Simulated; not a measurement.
System: zincblende CuCl, space group F-43m (No. 216), 2 atoms in the primitive cell; cubic a = 5.420 Å. Run without spin-orbit coupling: PBE, all-electron LAPW, 13×13×13 k mesh, Fermi-Dirac smearing of 0.05 eV. Run with it: PBE, all-electron LAPW, 13×13×13 k mesh, Fermi-Dirac smearing of 0.05 eV. Neither carries moments.

Without spin-orbit coupling the direct gap is 0.53 eV at Γ.

**What does spin-orbit coupling change near the gap?**

The threefold valence top at Γ (six states with spin) splits into a twofold level on top and a fourfold one 0.091 eV below it, the reverse of the usual order. The vertical gap goes from 0.53 to 0.46 eV at Γ.

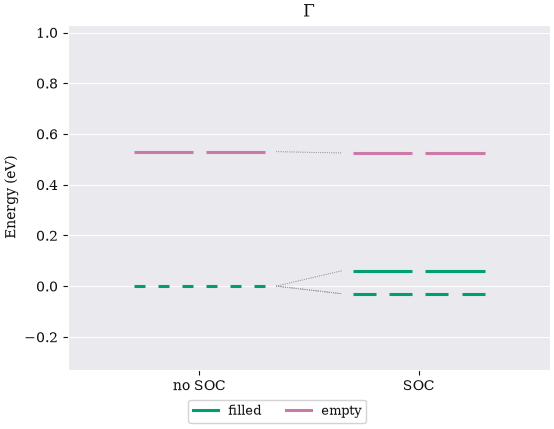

Levels at Γ, each bar one state with spin counted. Zero is the valence top without spin-orbit coupling, and the two sets are aligned on the mean of the six top valence states at Γ.

LDA, GGA and most meta-GGA functionals understate gaps.

Run times: of two timed runs behind this (inputs of 2 atoms), the shorter took 48 s of wall time and the longer 99 s, on one thread of Intel Xeon 6975P-C (Granite Rapids), where recorded. Some hosts were shared, so the times are rough. The program was a development build.
